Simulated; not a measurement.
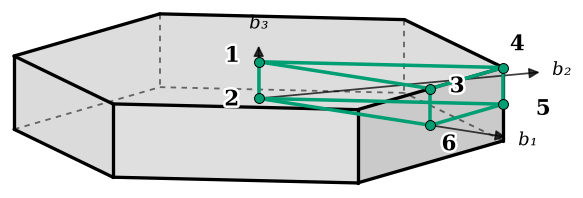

Crystal: Te₂Mo, the input geometry of an electronic-structure calculation (not necessarily at equilibrium). The first Brillouin zone of a primitive hexagonal lattice (hP; extended symbol hP2) is drawn with its special points numbered. All values are computed from the atomic coordinates in the standard setting (tolerance 0.002 Å).

a = 3.560 Å, b = 3.560 Å, c = 17.524 Å, α = 90.00°, β = 90.00°, γ = 120.00°.

Labels and path follow the convention of Hinuma et al. (2017), as computed by seekpath; the arrows show the directions of the reciprocal primitive vectors b₁, b₂, b₃, in which coordinates are given.

Give the label and coordinates of each numbered point.

| no. | label | coordinates |
| --- | --- | --- |
| 1 | A | (0, 0, 1/2) |
| 2 | Γ | (0, 0, 0) |
| 3 | L | (1/2, 0, 1/2) |
| 4 | H | (1/3, 1/3, 1/2) |
| 5 | K | (1/3, 1/3, 0) |
| 6 | M | (1/2, 0, 0) |

The PBEsol single point behind this (3 atoms in its input) took 16 s of wall time on one thread (processor not recorded). The program was a development build.
